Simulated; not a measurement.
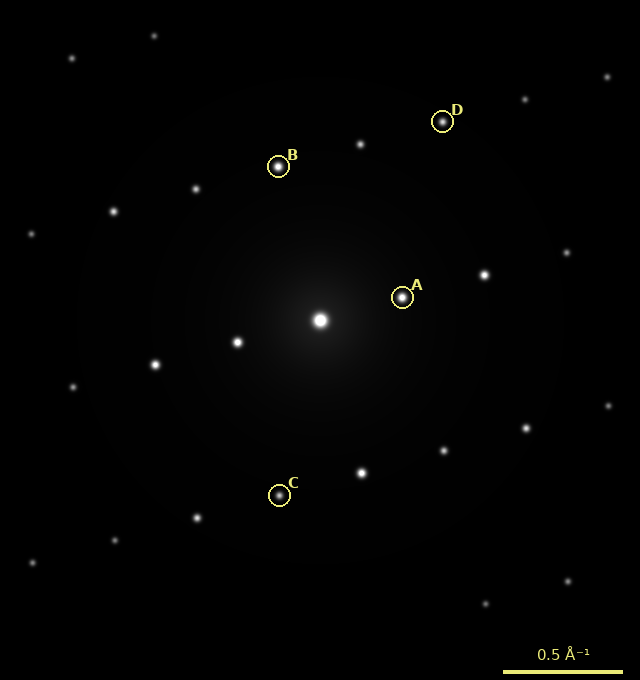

The pattern is a kinematic simulation for 200 kV electrons (no multiple scattering; isotropic B = 0.3 Å²). The zone axis points towards the electron source and the pattern is seen from the source side.

The sample is NbN, space group P6_3/mmc (No. 194), a = 2.99 Å, c = 5.56 Å (hexagonal axes). Structure: the end point of a relaxation with DFT, PAW plane waves, pbe, spin-orbit.

```
atom  site  symmetry       x       y       z
   N    2a      -3m.  0.0000  0.0000  0.0000
  Nb    2c      -6m2  0.3333  0.6667  0.2500
```

Spot A is indexed 0 0 -2 and spot B -1 2 0.

Question: Index the other marked spots.

Answer: C = −A − B = 1 -2 2 (d = 1.315 Å). D = 2A + B = -1 2 -4 (d = 1.017 Å).

Question: Which zone axis is this?

Answer: The cross product of A and B is parallel to [210]; every spot obeys hu + kv + lw = 0.

Question: What are the spacings of A and B and the angle between them?

Answer: d(A) = 2.780 Å, d(B) = 1.493 Å, and the angle is 90.0°.

Time and hardware: the run behind this (4 atoms in its input) took 84 s of wall time on 2 threads (processor not recorded). Launch command: `dft run input.yaml --threads 2 --pin off --max-ram 3584MiB --backend cpu --events-out ev --progress --plain --runs-dir out`. The program was a development build.
